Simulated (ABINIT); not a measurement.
This input was run:

```
# Datasets: ground state, then fixed potential
ndtset 2

# Pseudopotentials
pp_dirpath "./"
pseudos "Si.GGA_PBE-JTH.xml, C.GGA_PBE-JTH.xml"

# Structure
acell 5.8487023557 5.8487023557 28.6671453106
rprim
     1.0000000000     0.0000000000     0.0000000000
    -0.5000000000     0.8660254038     0.0000000000
     0.0000000000     0.0000000000     1.0000000000
ntypat 2
znucl 14 6
natom 12
typat 1 1 1 1 1 1 2 2 2 2 2 2
xcart
     2.9243511782     1.6883749396    13.1381526958
    -0.0000000003     3.3767498796    27.4717253511
     2.9243511782     1.6883749396    22.6957789424
    -0.0000000003     3.3767498796     8.3622062871
     0.0000000000     0.0000000000    17.9169658191
     0.0000000000     0.0000000000     3.5833931638
     2.9243511782     1.6883749396     9.5547595320
    -0.0000000003     3.3767498796    23.8883321873
     2.9243511782     1.6883749396    19.1123857786
    -0.0000000003     3.3767498796     4.7788131233
     0.0000000000     0.0000000000    14.3335726553
     0.0000000000     0.0000000000     0.0000000000

# Plane-wave basis
ecut 23.0
pawecutdg 45.0

# Exchange and correlation
ixc -497498
usekden 1
pawxcdev 0

# Bands and occupations
occopt 3
tsmear 0.05 eV

# SCF cycle
nstep 100

# Output
iomode 3
prtwf 0
prteig 0
prtebands 0
enunit 1
prtden1 1
prtkden1 1
prtvha1 1
prtvclmb1 1
prtpot1 1

# Dataset 1
kptopt1 1
ngkpt1 10 10 2
nshiftk1 1
shiftk1 0.0 0.0 0.0
nband1 32
tolvrs1 1.0e-7

# Dataset 2: bands along G-M-K-G-A-L-H-A
iscf2 -2
getden2 1
getkden2 1
nband2 38
nbdbuf2 4
tolwfr2 1.0e-11
kptopt2 -7
ndivsm2 5
prteig2 1
kptbounds2
     0.0000000000     0.0000000000     0.0000000000
     0.5000000000     0.0000000000     0.0000000000
     0.3333333333     0.3333333333     0.0000000000
     0.0000000000     0.0000000000     0.0000000000
     0.0000000000     0.0000000000     0.5000000000
     0.5000000000     0.0000000000     0.5000000000
     0.3333333333     0.3333333333     0.5000000000
     0.0000000000     0.0000000000     0.5000000000
```

System: SiC, space group P6_3mc (No. 186), 12 atoms in the cell.

Level of theory: r2SCAN, JTH PAW PBE v2.0, no spin polarisation, no spin-orbit coupling, 10×10×2 k mesh, 626 eV cutoff; code ABINIT 10.8.3 (patched build).

Predict the main features of the band structure. The path is Γ–M–K–Γ–A–L–H–A.

The material is gapped. The gap along this path is 2.36 eV and indirect, from the valence-band top at Γ to the conduction-band bottom at M; the smallest direct gap is 3.52 eV, at M. At L the lowest conduction band lies only 0.05 eV higher. Two bands meet at the valence-band top at Γ: it is doubly degenerate (spin aside). The next level lies only 0.05 eV lower. The direct gaps are 6.42 eV at H, 6.05 eV at K and 3.78 eV at L.

The PAW data sets were made with another functional. LDA, GGA and most meta-GGA functionals understate gaps.

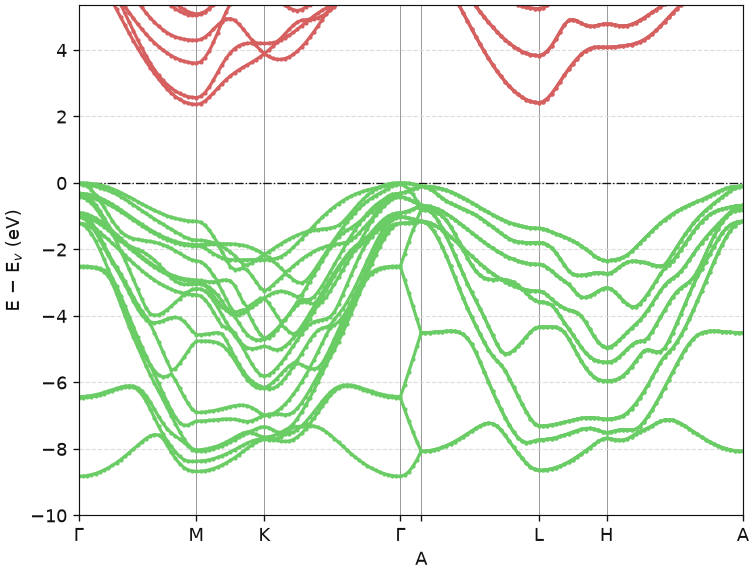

Band structure. Energies are counted from the top of the valence band. The path runs straight from each named point to the next.

Timing: the r2SCAN band structure behind this (12 atoms in its input) needed 23 min (wall time) on 4 MPI ranks of Arm Neoverse V2. Launch command: `mpirun --bind-to none -np 4 abinit run.abi > log 2>&1`. The host was shared, so the time is rough.
